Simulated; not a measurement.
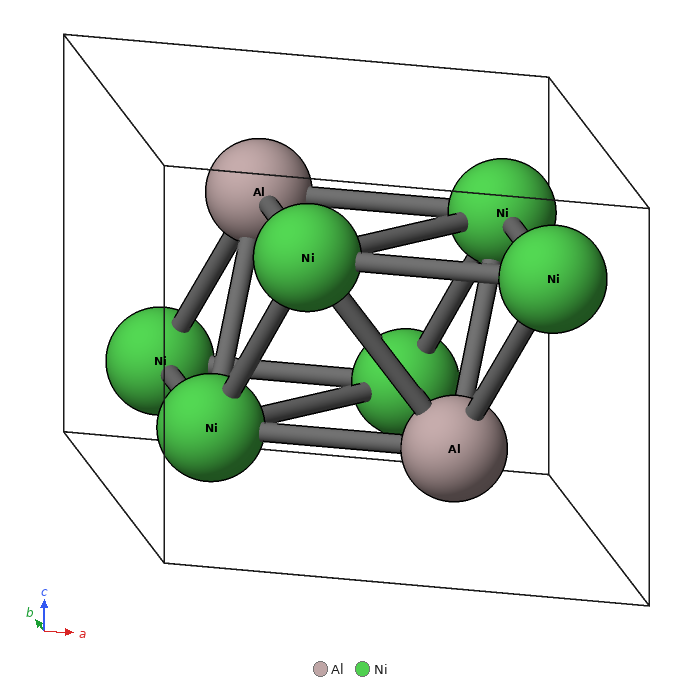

The image is a ball-and-stick drawing of a crystal, viewed slightly off an axis. The parallelepiped is the conventional unit cell. Cell: a = 5.07 Å, b = 5.07 Å, c = 4.08 Å, α = 90.00°, β = 90.00°, γ = 120.00°.

The initial geometry was a structure listed in the Materials Project. Earlier steps of the study, as a rule a relaxation of our own, may have changed the cell and positions, so they can lie some per cent off the listed ones. It was the input of a calculation with the program.

Question: Notes on the structure:

Answer: The structure is one of AlNi$_{3}$. Space group P6_3/mmc (No. 194), lattice primitive hexagonal. The cell comprises 2 formula units: 2 Al, 6 Ni. Al bonds to twelve Ni in an anticuboctahedral arrangement at about 2.5 Å. The Ni atoms are each bonded to eight Ni and four Al in an anticuboctahedral arrangement (about 2.5 to 2.6 Å to Ni, 2.5 Å to Al). The bonds build a three-dimensional framework.

Run with an electronic-structure code, DFT PBE, scalar-relativistic, plane waves, PAW and these settings: E_cut = 420 eV, a 12×12×10 mesh of k-points, Gaussian smearing of 0.1 eV, no spin polarisation (a spin-restricted run, not always the ground state).

Question: Classify it as metallic or gapped, with the value.

Answer: No gap: in this calculation bands cross the Fermi level.

Question: How are the electrons shared out in a Bader analysis?

Answer: Al +1.83 e; Ni -0.61 e.

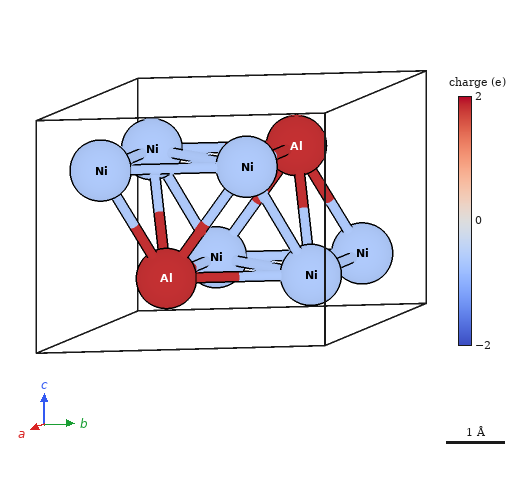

The atoms coloured by those charges. The run's cell of 8 atoms is drawn.

Question: Can this geometry be taken as optimised?

Answer: Yes. All forces vanish to within 0.01 eV/Å. The pressure is 0.0 GPa, close to zero.

The PBE single point behind this (8 atoms in its input) took 3.4 min on one thread of Arm Neoverse V1, with a peak memory of 1 GiB. Launch command: `dft run input.yaml --threads 1 --pin off --max-ram 2560MiB --backend cpu --events-out ev --progress --plain --runs-dir out`. The host was shared, so the time is rough. The program was a development build.
